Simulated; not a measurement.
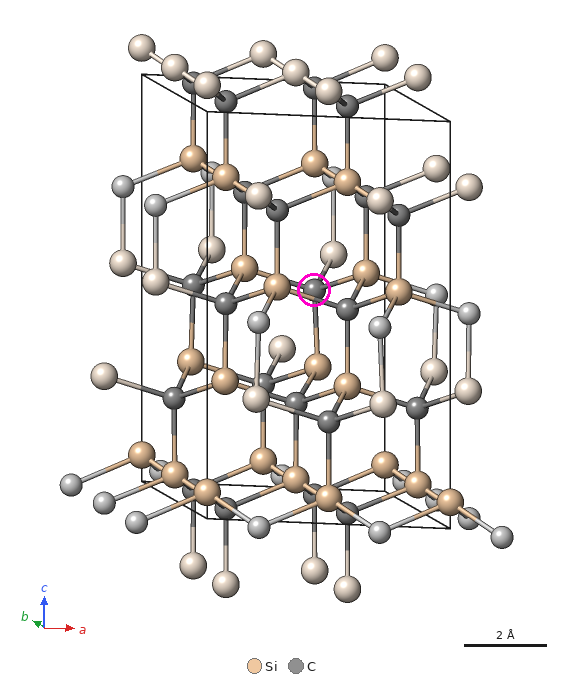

Crystal structure, ball-and-stick style, seen slightly off an axis. Thin lines show the simulation cell, with boundary atoms drawn in all their periodic places. Every bond is drawn to its end, so some atoms lie outside the box, in fainter colours.

Pairs joined by sticks: C–Si up to 2.17 Å (cut-off distances).

The composition is Si16C15.

**What extended units do the bonds make?**

The bonds build a three-dimensional framework.

**What element is marked by the ring, and how is it coordinated?**

It is a carbon atom, bonded to four Si in a tetrahedral arrangement at about 1.9 Å.

The model was built from a structure listed in the Materials Project, repeated into a supercell with a point defect put in. The atoms were relaxed in a fixed cell with DFT PBEsol, scalar-relativistic, plane waves, PAW.

Cost: the PBEsol relaxation behind this (31 atoms in its input) took 26 s of wall time on 4 threads of Intel Xeon 6975P-C (Granite Rapids), with a peak memory of 1.4 GiB. The host was shared with other jobs. The program was a development build.
